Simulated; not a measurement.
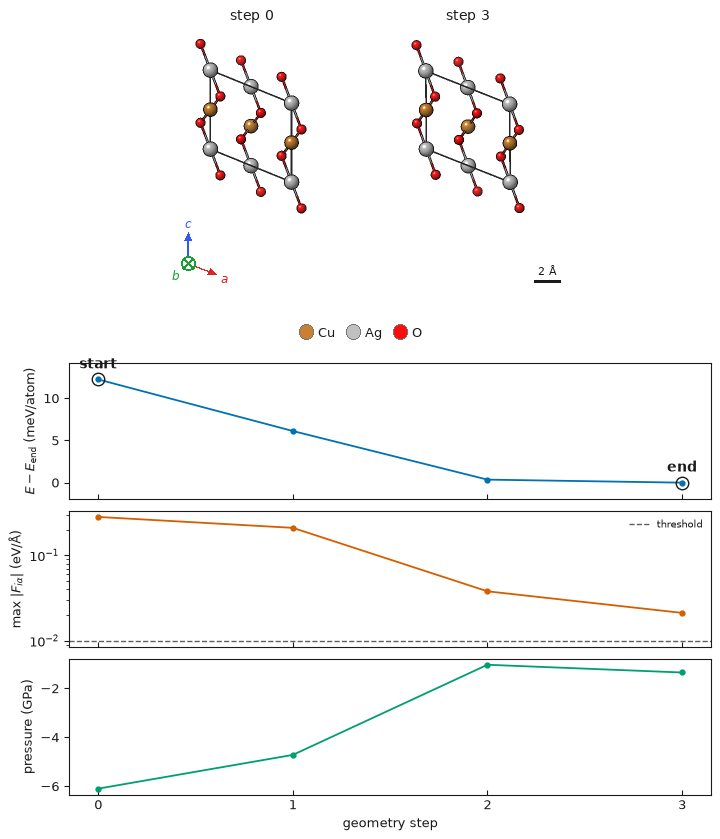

First and last geometry of a relaxation of solid CuAgO$_{2}$ (set up in C2/m), with the history of the run. The picture is a ball-and-stick view of the conventional cell (2 times the calculation's cell), seen along the b axis. Lengths and directions refer to the drawn axes.

Case: volume × 1.06, shape and atoms relaxed.

The calculation used DFT PBE+U, scalar-relativistic, plane waves, PAW.

Input
```yaml
crystal:
  lattice:
    - [3.3749951497, -1.4480091706, -0.0805211597]
    - [3.3749951497, 1.4480091706, -0.0805211597]
    - [-2.1573618313, 0.0, 5.6927339697]
  atoms:
    - { symbol: Cu, position: [0.5, 0.5, 0.5] }
    - { symbol: Ag, position: [0.0, 0.0, 0.0] }
    - { symbol: O, position: [0.1222626985, 0.1222626985, 0.7182065391] }
    - { symbol: O, position: [0.8777373015, 0.8777373015, 0.2817934609] }
basis:
  ecutwfc: 420
kpoints:
  mp_grid: { grid: [16, 16, 8] }
hamiltonian:
  xc: pbe
  hubbard: { sites: [{ species: Cu, l: d, u_eff: 4.0 }] }
scf:
  occupations: { method: gaussian, width: 0.1 }
output:
  forces: true
  stress: true
  eigenvalues: true
relax:
  adjacent_minimum: "off"
  f_tol: 0.01
  max_steps: 30
  cell: { stress_tol: 0.1, fix: [volume] }
```

> Did the run converge, and what did it change?

The run was cut off at its time limit before it had confirmed the relaxation, so the last structure need not be the relaxed one. The largest moves relative to the cell, 0.089 Å, are those of O3 and O4. O4 goes along +a. Ag and Cu stay in place. The drawn cell changes at constant volume: a 6.752 → 6.948 Å (+2.9 %), b 2.896 → 2.842 Å (−1.9 %), c 6.088 → 6.025 Å (−1.0 %). Some distances before and after: Ag2–O3 2.166 → 2.110 Å, Ag2–Ag2 2.896 → 2.842 Å, Cu1–O3 1.928 → 1.887 Å. Bond angles that change, for instance: Cu1–O4–Ag2 110.7° → 112.8°. The space group stays C2/m (No. 12). The energy falls by 12.2 meV per atom in 3 geometry steps. Largest force component: 0.28 eV/Å at the start, 0.021 eV/Å at the end. Pressure: −6.10 GPa at the start and −1.35 GPa at the end. The run took roughly 2.9 core-minutes on a shared host.
